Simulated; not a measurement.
A series of calculations on MgSi32

### Relaxation

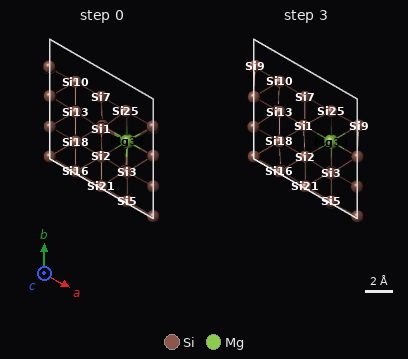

The structure of a defect cell of composition MgSi₃₂ before (left) and after (right) a relaxation, at one scale.

The picture is a ball-and-stick view of the cell of the calculation (origin shifted), seen along the c axis.

Case: Mg interstitial, charge +0, atoms relaxed at the host's cell.

Level of theory: DFT PBEsol, scalar-relativistic, plane waves, PAW. Settings: plane-wave cutoff 420 eV; k-point mesh 3 × 3 × 3; occupations gaussian; smearing width 0.02 eV; no spin polarisation; atoms relaxed in a fixed cell; force threshold 0.025 eV/Å; at most 45 steps.

**Summarise the run.**

Over 2 accepted moves (3 points after the start) the energy falls by 1.876 eV per cell of the calculation. The largest force component goes from 3.7 to 0.025 eV/Å. 1 step only repeated the SCF at the same geometry. The largest move is that of a Si atom, 0.30 Å along [−3 3 2]. Largest moves by element: Si 0.30 Å, Mg 0.03 Å. The lattice vectors keep their values. Near-neighbour distances that change, for instance: Mg–Si 2.253 → 2.510 Å, Mg–Si 2.297 → 2.510 Å, Si–Si 2.220 → 2.428 Å, Si–Si 2.528 → 2.337 Å. Bond angles that change, for instance: Si–Si–Si 101.5° → 115.0°, Si–Si–Si 99.2° → 112.2°, Si–Si–Si 118.0° → 106.7°.

### Relaxation

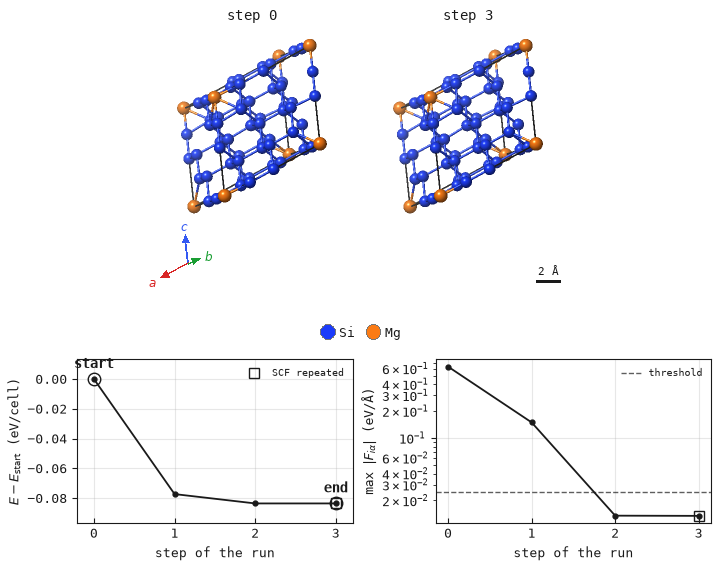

First and last geometry of a relaxation of a defect cell of composition MgSi₃₂ (cell charge +2), with the history of the run. Style: ball-and-stick. Shown: the cell of the calculation, from a free direction.

Case: Mg interstitial, charge +2, atoms relaxed at the host's cell.

Theory: DFT PBEsol, scalar-relativistic, plane waves, PAW. Set-up: plane-wave cutoff 420 eV; k-point mesh 3 × 3 × 3; occupations gaussian; smearing width 0.02 eV; no spin polarisation; atoms relaxed in a fixed cell; force threshold 0.025 eV/Å; at most 45 steps.

What do the curves and the structures tell?

Answer. It converged. The largest moves, 0.052 Å, are those of Si atoms. By element the largest moves are Si 0.052 Å, Mg 0.010 Å. The lattice vectors keep their values. Some distances before and after: Si–Si 2.390 → 2.338 Å, Si–Si 2.389 → 2.429 Å, Si–Si 2.466 → 2.428 Å, Si–Si 2.303 → 2.338 Å. Bond angles that change, for instance: Si–Si–Si 108.9° → 111.9°, Si–Si–Si 112.3° → 114.5°, Si–Si–Si 109.1° → 106.9°. Over 2 accepted moves (3 points after the start) the energy falls by 83.5 meV per cell of the calculation. Largest force component: 0.63 eV/Å at the start, 0.013 eV/Å at the end. 1 step only repeated the SCF at the same geometry. The run took 2.4 min on 4 threads of Intel(R) Xeon(R) Processor @ 2.70GHz (shared host), peak memory 1.9 GiB.

```tsv
step	E − E(0), meV/atom	largest force component, eV/Å	note
0	0.00	0.6309	
1	-2.34	0.1498	
2	-2.53	0.0135	
3	-2.53	0.0134	same geometry, SCF repeated
```

Limits of the set-up: the cell is charged, on a uniform background, and energies carry no finite-size correction.

### Defect

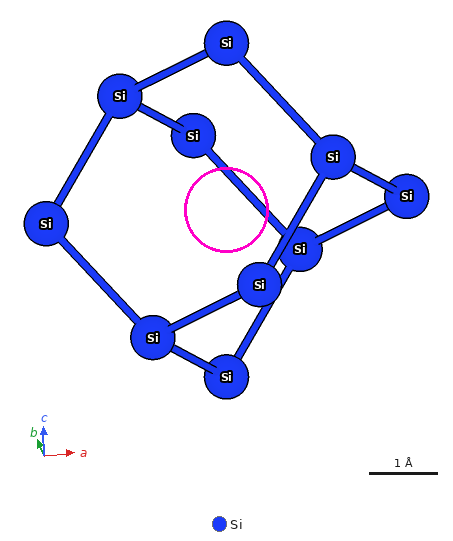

Perfect Si. The picture is a ball-and-stick view of the atoms within 3.3 Å of one point, seen from a free direction.

Level of theory: DFT PBEsol, scalar-relativistic, plane waves, PAW. Settings: plane-wave cutoff 420 eV; k-point mesh 3 × 3 × 3; occupations gaussian; smearing width 0.02 eV; no spin polarisation. The cell is small and the k-mesh coarse, so the numbers are rough. A uniform background neutralises the charged cell. The axes drawn are those of the host's conventional cell.

An extra magnesium atom is put between the host's atoms (an interstitial) at the ringed place, in charge state +2. The supercell has 32 sites, and the atoms are relaxed at the host's cell.

**How do the neighbours respond?**

The Mg atom starts with 10 Si at 2.35 to 2.72 Å around its place and ends with 10 Si at 2.50 to 2.76 Å. Of the host's atoms, a silicon atom moves furthest from its site, by 0.15 Å.

The relaxed defect, seen from the same direction:

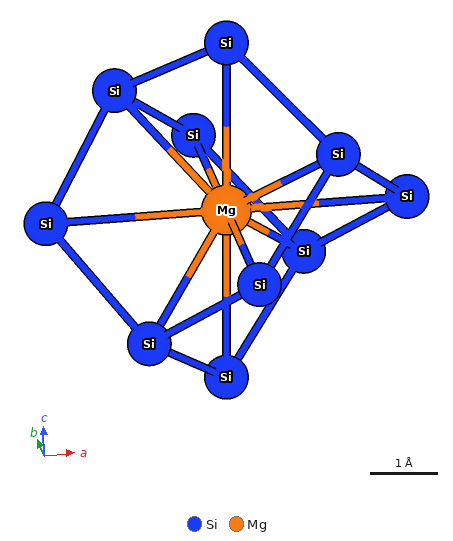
